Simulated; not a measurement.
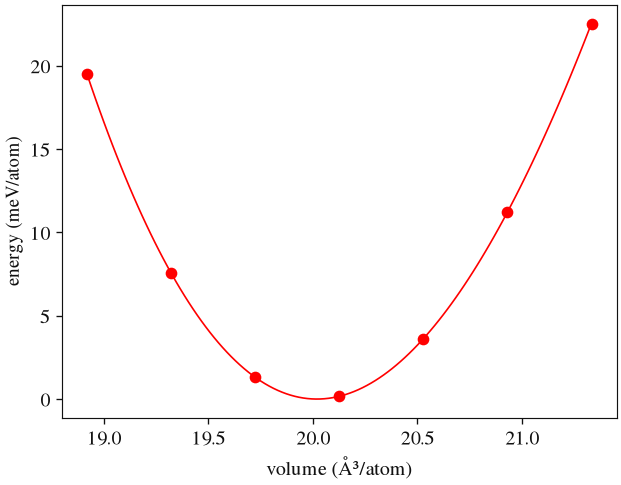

Computed with an electronic-structure code: all-electron LAPW DFT, no spin polarisation; energies at scaled volumes of the given cell, shape and fractions fixed, counted from the fit's minimum, third-order Birch-Murnaghan fit. Level: PBEsol.

```json
{"setting": "k mesh", "value": "8×8×4"}
{"setting": "occupations", "value": "Fermi–Dirac"}
{"setting": "smearing width", "value": "0.05 eV"}
{"setting": "potentials", "value": "all electron LAPW, scalar relativistic"}
{"setting": "program settings", "value": "basis error eV/atom 0.002"}
```

Cell as given: a = 3.831 Å, b = 3.831 Å, c = 6.333 Å, α = 90.00°, β = 90.00°, γ = 120.00°; 4 atoms.

Energy against volume for Si, space group P6_3/mmc (No. 194).

A third-order Birch–Murnaghan fit gives V0 = 20.02 Å³/atom, B0 = 93.6 GPa and B′ = 4.2. The energy is 19.52 meV/atom at volume 18.92 Å³/atom and 22.53 meV/atom at 21.33 Å³/atom; the lowest computed point is at volume 20.13 Å³/atom (0.16 meV/atom), in a single well.

Keep in mind: shape and atomic fractions are frozen while scaling, which makes layered, chain and framework solids too stiff.

The PBEsol equation of state behind this (4 atoms in its input) took 12 s (wall time) on 2 threads of AMD EPYC 9R45 (Zen 5). The host was shared, so the time is rough. The program was a development build.
